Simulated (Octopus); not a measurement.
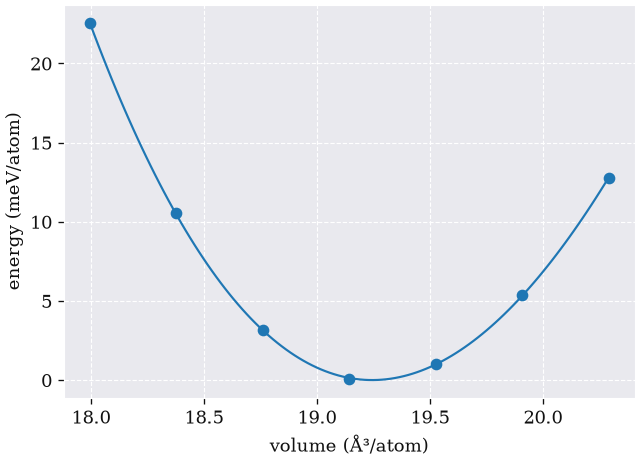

The picture above shows the energy against volume for ScAl, space group Pm-3m (No. 221).

The given structure:
```yaml
crystal:
  lattice:
    - [3.37035, 0.00000, 0.00000]
    - [0.00000, 3.37035, 0.00000]
    - [0.00000, 0.00000, 3.37035]
  atoms:
    - { symbol: Sc, position: [0.50000, 0.50000, 0.50000] }
    - { symbol: Al, position: [0.00000, 0.00000, 0.00000] }
```

Computed with Octopus 16.4: DFT on a real-space grid with pseudopotentials, no spin polarisation; energies at scaled volumes of the given cell, shape and fractions fixed, counted from the fit's minimum, third-order Birch-Murnaghan fit. Level: PBE.

```json
{"setting": "k mesh", "value": "8×8×8"}
{"setting": "occupations", "value": "Fermi–Dirac"}
{"setting": "smearing width", "value": "0.05 eV"}
{"setting": "potentials", "value": "pseudodojo_pbe"}
{"setting": "program settings", "value": "grid points 28,28,28"}
```

This calculation gives: equilibrium volume 19.24 Å³/atom and bulk modulus 79.1 GPa.

Now Sc is replaced by Ru on all its sites, which gives AlRu in the same structure. The second calculation uses k mesh 9×9×9. How do these quantities change?

The equilibrium volume falls from 19.24 to 13.52 Å³/atom (−30 %) and the bulk modulus rises from 79.1 to 205.7 GPa (+160 %).

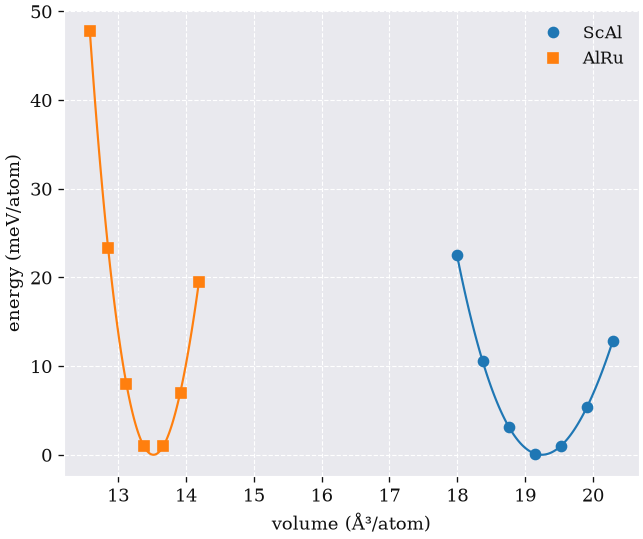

The two results together.

V0 and the bulk modulus come from third-order Birch–Murnaghan fits.

Run times: 16 timed runs behind this (PBE equation of state; inputs of 2 atoms) took 3.7 to 35 min of wall time each (median 4.7 min), on one thread of Arm Neoverse V1 or Intel Xeon Platinum 8488C (Sapphire Rapids). The hosts were shared with other jobs.
